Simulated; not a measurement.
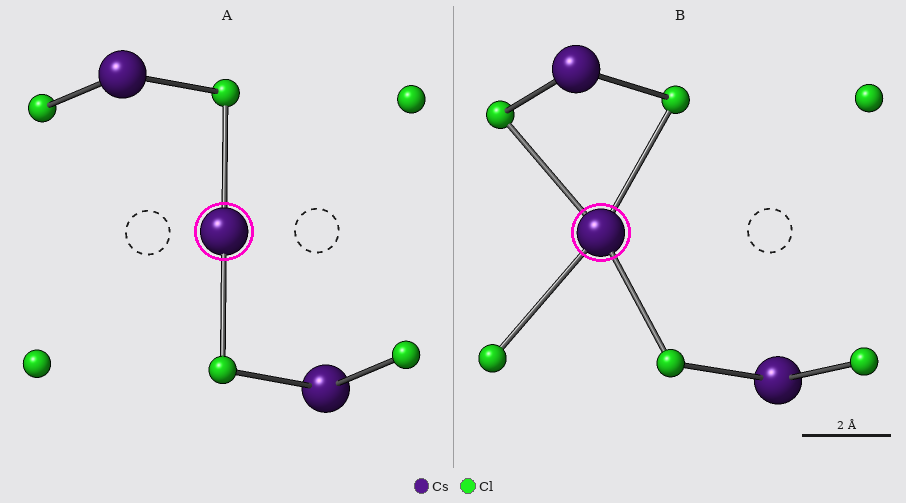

A vacancy jump of caesium in CsCl (Pm-3m phase), in a neutral cell with 23 atoms, whose images lie 10.3 Å apart. One frame is the relaxed vacancy; in the other the neighbouring Cs atom (ringed) was set half-way along its jump of 4.21 Å and all atoms were relaxed in the symmetry of that start. Dashed circles mark empty sites. The picture is a ball-and-stick view of the slice 3.8 Å thick through the jump, out to 5.3 Å from its middle, seen across the jump.

Method: DFT PBE, scalar-relativistic, plane waves, PAW. Settings: plane-wave cutoff 420 eV; k-point mesh 2 × 2 × 2; occupations gaussian; smearing width 0.05 eV; no spin polarisation; atoms relaxed in a fixed cell; force threshold 0.02 eV/Å.

Question: What does the half-way point cost?

Answer: Frame A is the half-way start after relaxation. It lies 0.26 eV above the relaxed vacancy. The atom stays half-way, on the straight line. The symmetry of the start was kept and can hold it there, so for a path with one hump at the middle this is the barrier or an upper bound to it. There it has 4 Cl as nearest neighbours, the closest at 3.27 Å. Both cells are metallic on the mesh.

Limits of the set-up: the cell has an odd number of electrons but was run without spin polarisation.

Cost: of two of the runs behind this (PBE relaxation; inputs of 23 atoms), the shorter needed 23 s of wall time and the longer 37 s, on 4 threads of AMD EPYC 9R45 (Zen 5). Launch command: `dft run input.yaml --threads 4 --pin off --max-ram 9216MiB --backend cpu --events-out ev --progress --plain --runs-dir out`. The hosts were shared, and the program was a development build.
